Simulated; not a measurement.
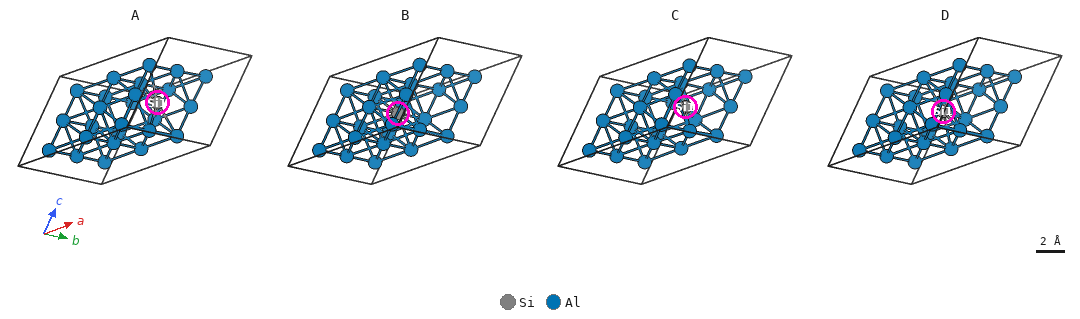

4 geometries from a converged minimum-energy path of a defect cell of composition Al₂₅Si (26 atoms in the cell), shuffled. A ball-and-stick model of the reduced simulation cell (origin moved), seen from a free direction. The moving atom is ringed, with any periodic copies. Lengths and directions refer to the drawn axes. Bonds to atoms that aren't drawn are left out.

Level of theory: DFT PBE, scalar-relativistic, plane waves, PAW. Set-up: plane-wave cutoff 420 eV; k-point mesh 3 × 3 × 3; Gaussian smearing 0.1 eV; 5 movable images; climbing image.

**Which frame is the top of the path?**

C. In order along the path, whose images run from 0 to 6: A (image 1, +0.10 eV), C (image 3, +0.45 eV), D (image 5, +0.10 eV), B (image 6, 0.00 eV). The Si atom travels furthest, 2.74 Å from end to end, along −a, on a straight line. At the highest image its nearest neighbour (Al) is 2.56 Å away, against 2.77 Å at the start, and the surrounding atoms stand up to 0.16 Å off the mean of their end positions.

Cost: a run of the PBE path search behind this (26 atoms in its input) took 4.4 min on 4 threads of Arm Neoverse V2, with a peak memory of 2.7 GiB. Command: `dft run input.yaml --threads 4 --pin off --max-ram 8192MiB --backend cpu --events-out ev --progress --plain --runs-dir out`. The host was shared, so the time is rough. The program was a development build.
